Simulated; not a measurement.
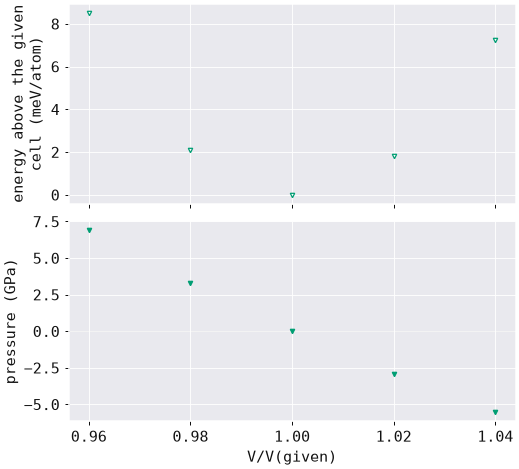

Computed with an electronic-structure code: plane-wave density functional theory, PAW datasets, Gaussian smearing 0.05 eV: equation of state, the given zero-pressure cell scaled in volume with shape and atoms relaxed (as far as symmetry leaves them free). Level: PBE with D4, no spin polarisation. The state reached is without moments.

- exact exchange fraction: 0
- fraction rule: fixed
- exchange screening: 0 1/Å
- wave cutoff: 420 eV
- k mesh: 10×10×8

Starting cell:
```
Ag B
1.0
     2.99331    0.00000    0.00000
    -1.49665    2.59228    0.00000
     0.00000    0.00000    3.97558
Ag B
1 2
Direct
  0.00000 0.00000 0.00000
  0.33333 0.66667 0.50000
  0.66667 0.33333 0.50000
```

Caption: Energy above the given cell and pressure against V/V(given) for AgB₂, space group P6/mmm (No. 191).

V(given) is 10.28 Å³/atom.

The energy above the given cell is 8.52 meV/atom at V/V(given) 0.96 and 7.23 meV/atom at 1.04; the lowest computed point is at V/V(given) 1.00 (0.00 meV/atom). The pressure falls from 6.90 GPa at V/V(given) 0.96 to −5.55 GPa at 1.04, and changes sign near 1.00. The bulk modulus is 153 GPa. The bulk modulus pressure slope is 4.1. The gap on the k mesh is 0 eV.

Input of one of the runs behind the figure:
```
crystal:
  lattice:
    - [2.9926358143, 0.0, 0.0]
    - [-1.4963179072, 2.5916986394, 0.0]
    - [0.0, 0.0, 3.9773565208]
  atoms:
    - { symbol: Ag, position: [0.0, 0.0, 0.0] }
    - { symbol: B, position: [0.3333333333, 0.6666666667, 0.5] }
    - { symbol: B, position: [0.6666666667, 0.3333333333, 0.5] }
basis:
  ecutwfc: 420
  ecutrho_ratio: 4
kpoints:
  mp_grid: { grid: [10, 10, 8] }
hamiltonian:
  xc: pbe
  dispersion: d4
scf:
  occupations: { method: gaussian, width: 0.05 }
output:
  forces: true
  stress: true
  eigenvalues: true
relax:
  f_tol: 0.01
  max_steps: 40
  cell: { stress_tol: 0.1, fix: [volume] }
```

Run as:
```bash
dft run input.yaml --threads 4 --pin off --max-ram 8192MiB --backend cpu --events-out ev --progress --plain --runs-dir out
```

Time and hardware: 5 of the runs behind this (inputs of 3 atoms) took 2.5 to 3.4 s of wall time each (median 3.2 s), on 4 threads of Arm Neoverse V1. The hosts were shared with other jobs. The program was a development build.
